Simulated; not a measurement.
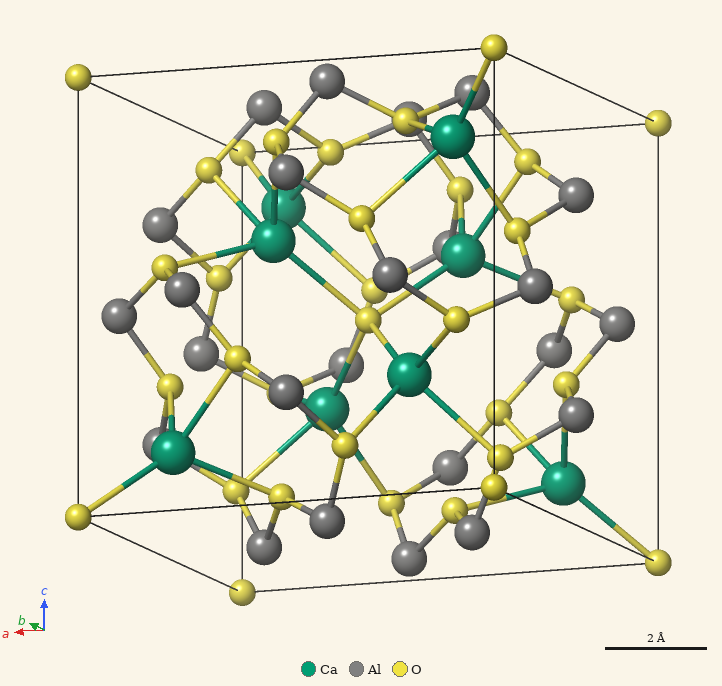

An orthographic ball-and-stick view of the structure, from a general direction. One conventional unit cell is framed, with atoms on its boundary repeated.

The composition is Ca$_{4}$Al$_{6}$O$_{13}$.

How is Ca coordinated?

Each Ca has four O at about 2.5 Å.

Describe the bonded network.

The bonds build a three-dimensional framework.

Provenance: a structure as deposited in the Crystallography Open Database. The atoms were relaxed in a fixed cell with DFT, r2SCAN, plane-wave PAW, scalar-relativistic.

At this level of theory the cell isn't at rest (stretched, at -4 GPa), so its distances can differ from those at equilibrium, the more so the softer the solid.

Timing: the run behind this (23 atoms in its input) took 2.6 min on 4 threads of Arm Neoverse N1, with a peak memory of 1.9 GiB. The host was shared, and the program was a development build.
